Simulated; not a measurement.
Read the following structure.

```
Li Cu P
1.0
     3.89946    0.00000    0.00000
     0.00000    3.89946    0.00000
     0.00000    0.00000    9.52901
Li Cu P
2 4 4
Direct
  0.00000 0.00000 0.00000
  0.50000 0.50000 0.50000
  0.00000 0.50000 0.25000
  0.50000 0.00000 0.25000
  0.50000 0.00000 0.75000
  0.00000 0.50000 0.75000
  0.00000 0.00000 0.38672
  0.50000 0.50000 0.11328
  0.50000 0.50000 0.88672
  0.00000 0.00000 0.61328
```

### Interpret the file: composition, symmetry and coordination.

The stoichiometry is LiCu2P2. The symmetry is that of I4/mmm (No. 139), on a body-centred tetragonal lattice. Prototype: ThCr₂Si₂ type. The cell has 10 atoms, namely 2 Li, 4 Cu, 4 P. The neighbours of Li are eight Cu and eight P (3.08 Å to Cu, 2.96 Å to P). P is linked to four Cu, four Li and one P (2.34 Å to Cu, 2.96 Å to Li, 2.16 Å to P). Some metal-metal contacts may not be counted. The bonds build a three-dimensional framework.

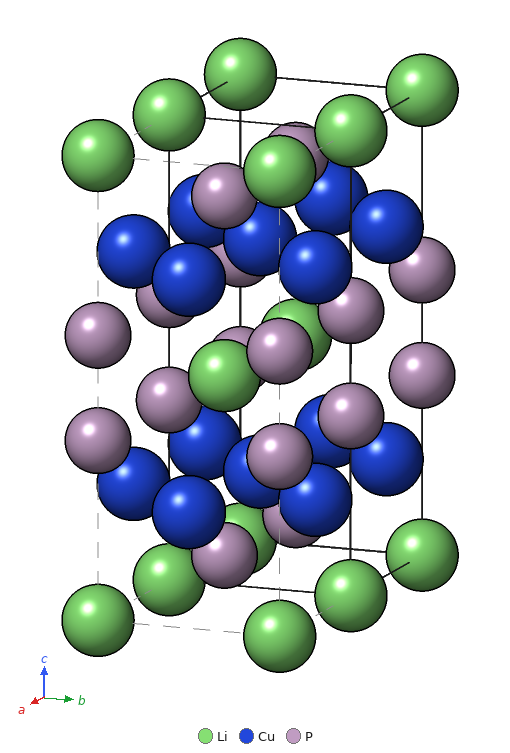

This spheres-only model is shown slightly off an axis. A block of 2×1×1 cells is shown, with one conventional unit cell in solid outline.

It goes back to a structure as deposited in the Crystallography Open Database. Earlier steps of the study may have refined or changed the cell and positions. A calculation with the program used it as input.

The PBE single point behind this (5 atoms in its input) took 2 min on one thread (processor not recorded). The program was a development build.
